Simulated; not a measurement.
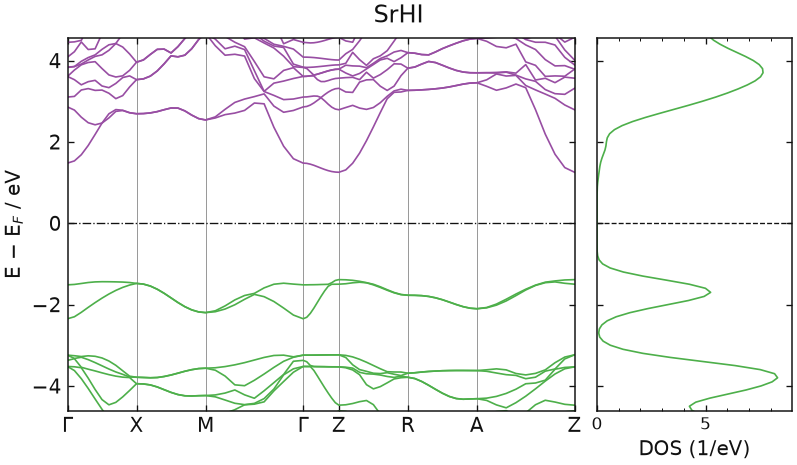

Band structure and density of states. Energies are counted from the Fermi level. The path runs straight from each named point to the next. The DOS curve is built from the levels of the k mesh with Gaussians 0.55 eV wide, which also blur the band edges; ripples of that width can come from the mesh.

This input was run:

```yaml
crystal:
  lattice:
    - [4.371, 0.0, 0.0]
    - [0.0, 4.371, 0.0]
    - [0.0, 0.0, 8.45]
  atoms:
    - { symbol: I, position: [0.5, 0.0, 0.3] }
    - { symbol: I, position: [0.0, 0.5, 0.7] }
    - { symbol: Sr, position: [0.5, 0.0, 0.8] }
    - { symbol: Sr, position: [0.0, 0.5, 0.2] }
    - { symbol: H, position: [0.5, 0.5, 0.0] }
    - { symbol: H, position: [0.0, 0.0, 0.0] }
kpoints:
  mp_grid: { grid: [6, 6, 3] }
  band_path:
    path:
      - [0.0, 0.0, 0.0]
      - [0.0, 0.5, 0.0]
      - [0.5, 0.5, 0.0]
      - [0.0, 0.0, 0.0]
      - [0.0, 0.0, 0.5]
      - [0.0, 0.5, 0.5]
      - [0.5, 0.5, 0.5]
      - [0.0, 0.0, 0.5]
    npoints: 10
scf:
  occupations: { method: fermi_dirac, width: 0.05 }
hamiltonian:
  xc: r2scan
  pseudopotentials: { kind: all_electron, lapw: { basis_error: 0.002 } }
output:
  forces: true
  stress: true
  eigenvalues: true
```

System: SrHI, space group P4/nmm, 6 atoms in the cell.

Method: r2SCAN, all-electron LAPW, no spin polarisation, no spin-orbit coupling, 6×6×3 k mesh, Fermi-Dirac smearing of 0.05 eV.

Question: What does the band structure say about the gap?

Answer: The bands leave a gap. The gap along this path is 2.64 eV and direct: both edges lie at Z. At X the top valence band lies only 0.09 eV lower.

Question: What are the direct gaps at Z, A and Γ?

Answer: The direct gaps are 2.64 eV at Z, 5.56 eV at A and 2.99 eV at Γ.

Forces of over 1 eV/Å show positions far from the minimum, so gaps and moduli don't describe the material at rest. Spin-orbit coupling is left out, which matters for I. LDA, GGA and most meta-GGA functionals understate gaps.

Time and hardware: the r2SCAN band structure behind this (6 atoms in its input) took 8.4 s on 4 threads of Intel Xeon 6975P-C (Granite Rapids), with a peak memory of 0.6 GiB. Command: `dft run input.yaml --threads 4 --pin off --max-ram 12288MiB --backend cpu --events-out ev --progress --plain --runs-dir out`. The host was shared, so the time is rough. The program was a development build.
